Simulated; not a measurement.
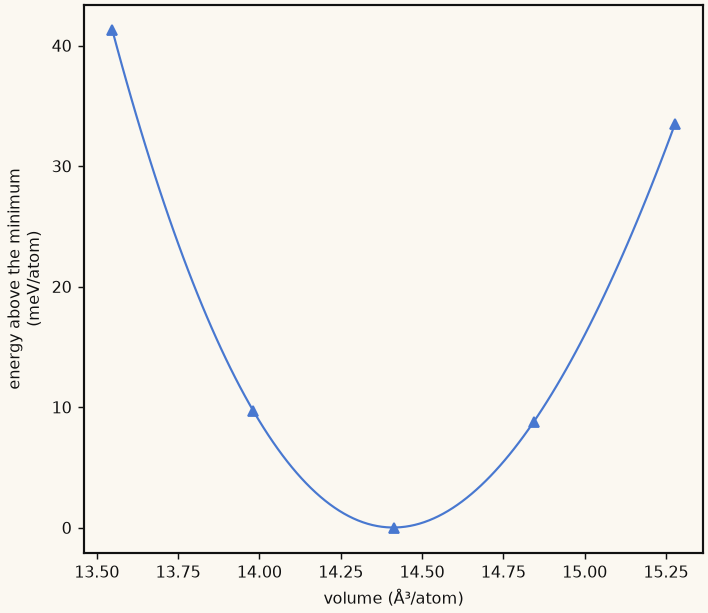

Computed with an electronic-structure code: third-order Birch-Murnaghan fit to density functional energies at scaled volumes of the given relaxed cell, shape and atoms relaxed at each volume (as far as symmetry leaves them free); energies count from the fitted minimum; plane waves with PAW datasets, Γ-centred k mesh. Level: r2SCAN, no spin polarisation.

- wave cutoff: 500 eV
- k mesh: 14×14×14
- occupations: Gaussian
- smearing width: 0.1 eV

Cell as given: a = 3.066 Å, b = 3.066 Å, c = 3.066 Å, α = 90.00°, β = 90.00°, γ = 90.00°; 2 atoms.

**Figure.** Energy above the minimum against volume for TiRu, space group Pm-3m (No. 221).

A third-order Birch–Murnaghan fit gives V0 = 14.41 Å³/atom, B0 = 229 GPa and B′ = 4.4. The energy above the minimum is 41.3 meV/atom at volume 13.548 Å³/atom and 33.5 meV/atom at 15.277 Å³/atom; the lowest computed point is at volume 14.413 Å³/atom (0.0 meV/atom), and no other minimum shows. The solid is metallic at every point.

Wall-clock times with 2 atoms in the input, where recorded: r2SCAN single point (4 runs), 9.2 to 9.9 s each; r2SCAN cell relaxation, 31 s. They ran on one thread of Arm Neoverse V1. This isn't a like-for-like benchmark. The hosts were shared, and the program was a development build.
